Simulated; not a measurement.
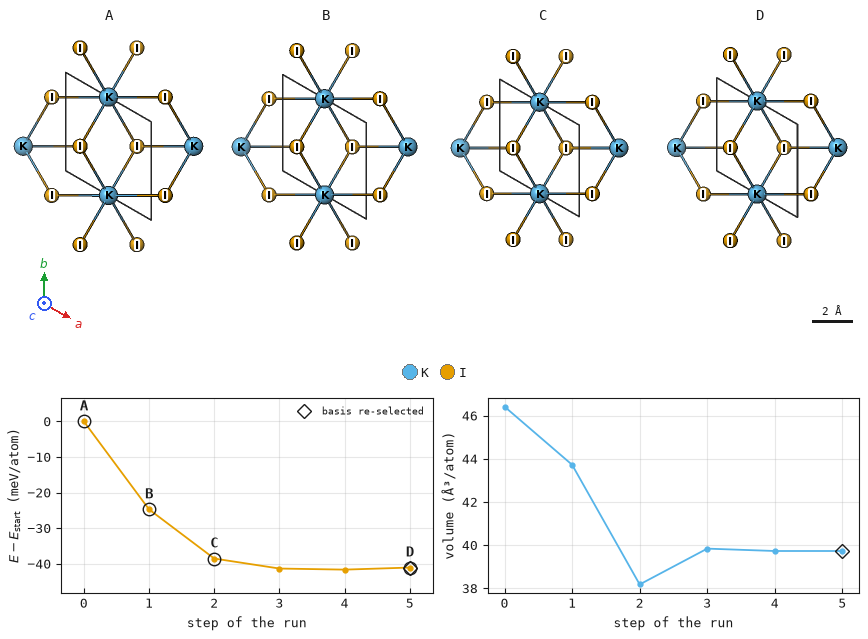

Frames of a relaxation of solid KI (set up in Cmcm), marked on the history of the run. A ball-and-stick model of the cell of the calculation, reduced to other axes, seen along the c axis. Lengths and directions refer to the drawn axes.

Case: relaxed again under DFT LDA, scalar-relativistic, plane waves, PAW.

Level of theory: DFT LDA, scalar-relativistic, plane waves, PAW. Settings: plane-wave cutoff 420 eV; k-point mesh 6 × 6 × 4; occupations gaussian; smearing width 0.02 eV; no spin polarisation; cell and atoms relaxed; force threshold 0.005 eV/Å; at most 50 steps.

What happens along the run?

No atom moves by more than 0.005 Å relative to the cell. The drawn cell changes as follows: a 4.971 → 4.702 Å (−5.4 %), b 4.970 → 4.702 Å (−5.4 %), c 8.679 → 8.301 Å (−4.4 %); the volume changes by −14.4 %. Some distances before and after: I–K 3.598 → 3.417 Å. The space group stays P6_3/mmc (No. 194). The energy falls by 41.0 meV per atom in 4 accepted moves (5 points after the start). Largest force component: 0.00087 eV/Å at the start, under 0.0001 eV/Å at the end. The pressure goes from −1.68 to −0.01 GPa. At 1 point the geometry stayed and the basis and grid were re-selected for the new cell (energy shift of 0.6 meV per atom at most each time). The run took 35 s on 1 thread of Intel(R) Xeon(R) 6975P-C (Granite Rapids) (shared host), peak memory 0.62 GiB. Energy changes below include the shifts from bases selected anew. From step 0 to 1: volume −5.8 %, energy −24.7 meV per atom. From step 1 to 2: volume −12.7 %, energy −13.8 meV per atom. From step 2 to 5: volume +4.1 %, energy −2.5 meV per atom.

| step | E − E(0), meV/atom | largest force component, eV/Å | pressure, GPa | volume, Å³/atom | note |
| --- | --- | --- | --- | --- | --- |
| 0 | 0.00 | 0.0009 | -1.68 | 46.420 |  |
| 1 | -24.70 | 0.0010 | -1.21 | 43.726 |  |
| 2 | -38.51 | 0.0022 | 0.69 | 38.183 |  |
| 3 | -41.32 | 0.0007 | -0.02 | 39.842 |  |
| 4 | -41.62 | 0.0001 | 0.00 | 39.732 |  |
| 5 | -41.04 | 0.0000 | -0.01 | 39.732 | same geometry, new basis |
